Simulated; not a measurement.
Input file:

```
crystal:
  lattice:
    - [5.175256, 0.0, 0.0]
    - [0.0, 5.175256, 0.0]
    - [0.0, 0.0, 5.175256]
  atoms:
    - { symbol: Sn, position: [0.0, 0.0, 0.0] }
    - { symbol: Sn, position: [0.5, 0.0, 0.5] }
    - { symbol: Sn, position: [0.5, 0.5, 0.0] }
    - { symbol: Sn, position: [0.0, 0.5, 0.5] }
    - { symbol: O, position: [0.661098, 0.838902, 0.161098] }
    - { symbol: O, position: [0.838902, 0.161098, 0.661098] }
    - { symbol: O, position: [0.161098, 0.661098, 0.838902] }
    - { symbol: O, position: [0.338902, 0.338902, 0.338902] }
    - { symbol: O, position: [0.661098, 0.661098, 0.661098] }
    - { symbol: O, position: [0.838902, 0.338902, 0.161098] }
    - { symbol: O, position: [0.161098, 0.838902, 0.338902] }
    - { symbol: O, position: [0.338902, 0.161098, 0.838902] }
hamiltonian:
  xc: revpbe
  pseudopotentials: { kind: paw }
kpoints:
  mp_grid: { grid: [4, 4, 4] }
  band_path:
    path:
      - [[0.0, 0.0, 0.0], [0.0, 0.5, 0.0], [0.5, 0.5, 0.0], [0.0, 0.0, 0.0], [0.5, 0.5, 0.5], [0.0, 0.5, 0.0]]
      - [[0.5, 0.5, 0.0], [0.5, 0.5, 0.5]]
    npoints: 10
scf:
  occupations: { method: fermi_dirac, width: 0.05 }
  n_extra_bands: 30
output:
  forces: true
  stress: true
  eigenvalues: true
  fatbands: false
  write_density: true
  write_potential: true
  elf: true
  volumetric_format: npy
```

Command:

```sh
dft run input.yaml --threads 4 --pin off --max-ram 11264MiB --backend cpu --events-out ev --progress --plain --runs-dir out
```

Below, planes, directions and counts refer to the conventional cell (a = 5.18 Å, b = 5.18 Å, c = 5.18 Å, α = 90.00°, β = 90.00°, γ = 90.00°).

Space group Pa-3; a cell that goes back to a database of computed crystals (as listed there, or changed since), not necessarily the ambient phase; computed pressure about 2 GPa in this cell.

All numbers below come from Kohn-Sham DFT of a periodic cell, revPBE, built-in PAW.

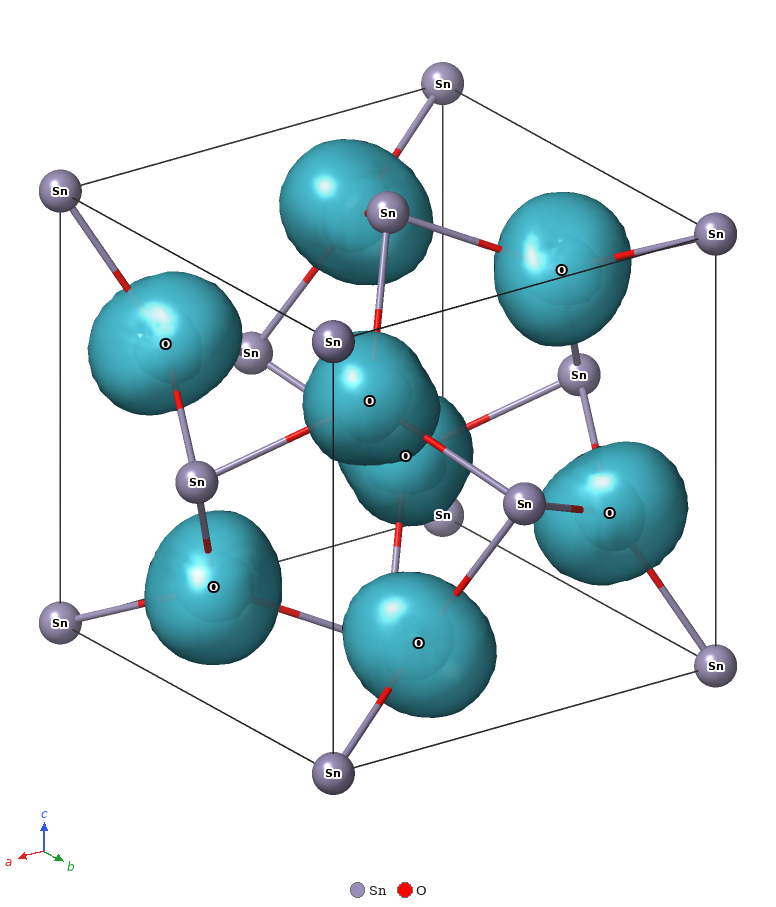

SnO₂. Isosurface of the ELF at 0.75 (cyan), seen at an oblique angle. Only the valence region is drawn (cores and ρ < 0.01 e/Å³ removed). Sticks mark near contacts.

In a PAW calculation such maps are meaningful between the atoms, not at the nuclei.

Describe the localisation domains.

At this value the surface marks out eight regions wrapped around O (the valence shell of each), counted in one cell of 12 atoms. Regions shared between cells count once.

Values along some short contacts:
Sn–O (2.11 Å): the ELF peaks at about 0.80 in the valence shell of O, 0.6 Å from its nucleus, and is about 0.25 at the midpoint (no shared electron pair shows on this line).

Does the calculation give a band gap?

It is gapped, with a Kohn–Sham gap of 0.62 eV on the k-point mesh, an upper bound to the gap of this method.

Cost: a run of the revPBE band structure behind this (12 atoms in its input) took 13 s (wall time) on 4 threads of Arm Neoverse V1, with a peak memory of 0.73 GiB. The host was shared with other jobs. The program was a development build.
